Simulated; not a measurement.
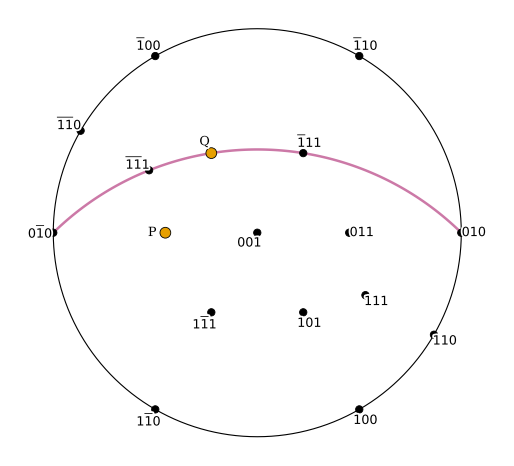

Crystal: WN, a calculation's input that goes back to an entry of the Crystallography Open Database (an earlier step may have relaxed or displaced it). Stereographic projection of plane normals (upper hemisphere) centred on (0 0 1). Geometry calculated from the standardised cell; symmetry tolerance 0.002 Å.

a = 2.890 Å, b = 2.890 Å, c = 2.830 Å, α = 90.00°, β = 90.00°, γ = 120.00°.

Index the poles marked P, Q.

P is (0 −1 1), in four indices (0 −1 1 1), 48.5° from the centre; Q is (−1 0 1), in four indices (−1 0 1 1), 48.5° from the centre.

Which zone does the coloured great circle trace?

The zone [1 0 1]: its poles satisfy h + l = 0.

What is the angle between the normals of (0 0 1) and (−1 1 0), and what are their d_hkl = 1/|g|?

90.0°; d = 2.830 Å and 2.503 Å.

The LDA single point behind this (2 atoms in its input) needed 14 s of wall time on one thread (processor not recorded). The program was a development build.
